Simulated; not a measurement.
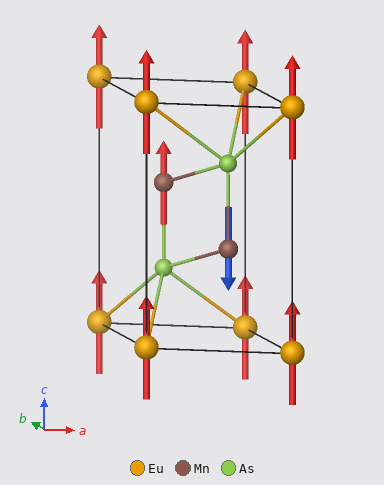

This ball-and-stick model is shown slightly off an axis. One simulation cell is outlined, and atoms on its boundary appear in each equivalent place. Arrows are the site magnetic moments above 0.25 μB (those induced on non-metal atoms are left out); longer means larger, and red and blue are up and down (without spin-orbit coupling the axis itself is arbitrary).

This is the state reached for EuMn$_{2}$As$_{2}$. Electronic-structure method: DFT PBE, scalar-relativistic, plane waves, PAW. Parameters: plane-wave cutoff 420 eV, k-point mesh 8×8×4, Gaussian smearing of 0.05 eV, collinear spins.

Q: What do the arrows say about the order?

A: Ferrimagnetic (within this cell). Site moments: 1 Eu +6.7 μB, 1 Mn +3.5 μB and 1 Mn −3.4 μB. The net spin moment of the whole cell is 6.9 μB.

It derives from a structure as deposited in the Crystallography Open Database. The cell was then strained or its atoms displaced on purpose. A calculation with the program used it as input.

The PBE single point behind this (5 atoms in its input) took 22 s of wall time on 4 threads of AMD EPYC 7R43 (Zen 3), with a peak memory of 0.96 GiB. The host was shared, so the time is rough. The program was a development build.
